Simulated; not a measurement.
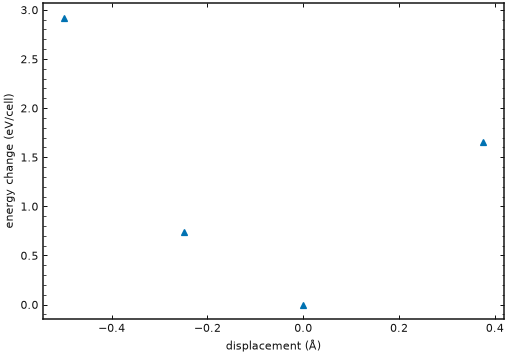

The picture above shows the energy change against displacement.

Computed with an electronic-structure code: all atoms of one element of a crystal moved along a line, all else fixed, by plane-wave density functional theory with PAW datasets, free energies less that of the undisturbed cell, pressure positive in compression; scalar-relativistic. Level: PBEsol, no spin polarisation.

### For which of these solids was it computed?
A. InRh, Pm-3m (No. 221), 16.3 Å³/atom, moved element In, direction [-0.57735, -0.57735, -0.57735]
B. TiSi₂, Cmcm (No. 63), 13.9 Å³/atom, moved element Ti, direction [0.0, 0.0, 1.0]
C. TiSi, Cmmm (No. 65), 14.1 Å³/atom, moved element Si, direction [1.0, 0.0, 0.0]

B, TiSi₂: energy change from 0.00 eV/cell to 2.92 eV/cell. The others give: InRh, energy change from 0.00 eV/cell to 1.09 eV/cell; TiSi, energy change from 0.0000 eV/cell to 0.4023 eV/cell.

For InRh, limits of the calculation: reference crystal is not relaxed.

Time and hardware: 18 of the runs behind this (PBEsol single point; inputs of 2 to 6 atoms) took 5.3 to 61 s of wall time each (median 29 s), on one thread of Arm Neoverse V1 or Intel Xeon Platinum 8488C (Sapphire Rapids). The hosts were shared, so the times are rough. The program was a development build.
